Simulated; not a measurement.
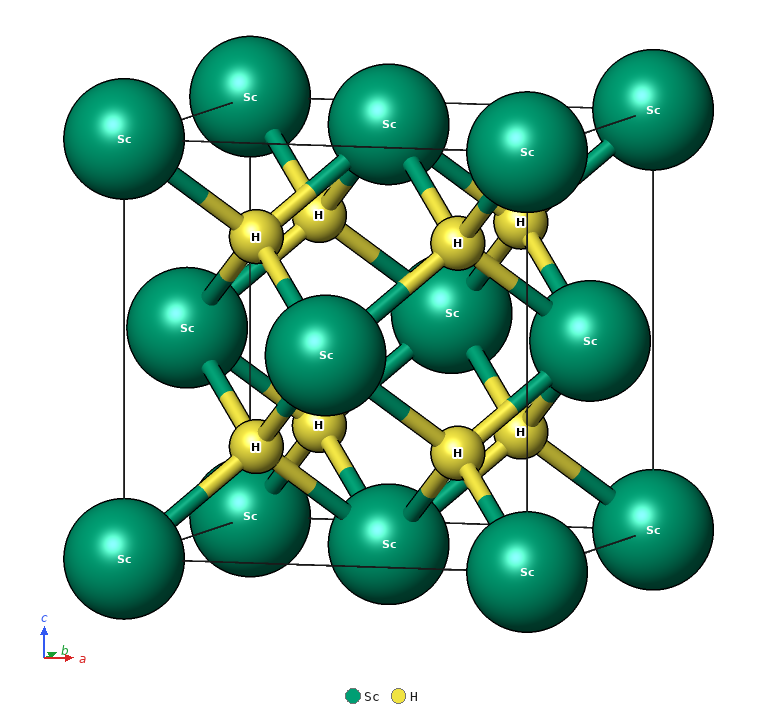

Ball-and-stick representation of a periodic structure, projected slightly off an axis. Lines trace the edges of the conventional unit cell.

Question: What composition does the cell have?

Answer: ScH₂. The cell holds 4 Sc, 8 H, counting shared atoms by their share.

Question: State the lattice type.

Answer: Face-centred cubic.

Question: Identify the structure type.

Answer: Fluorite (CaF₂ type).

Question: What does the coordination shell of H look like?

Answer: Each H has four Sc in a tetrahedral arrangement.

Question: In how many dimensions do the bonds extend?

Answer: The bonds build a three-dimensional framework.

The starting point was a structure as deposited in the Crystallography Open Database. The cell was then strained or its atoms displaced on purpose. The program was used for an electronic-structure calculation on it.

At this level of theory the cell isn't at rest (compressed, at 15 GPa), so its distances can differ from those at equilibrium, the more so the softer the solid.

Run time: the PBE single point behind this (3 atoms in its input) took 3.3 s (wall time) on one thread (processor not recorded). The program was a development build.
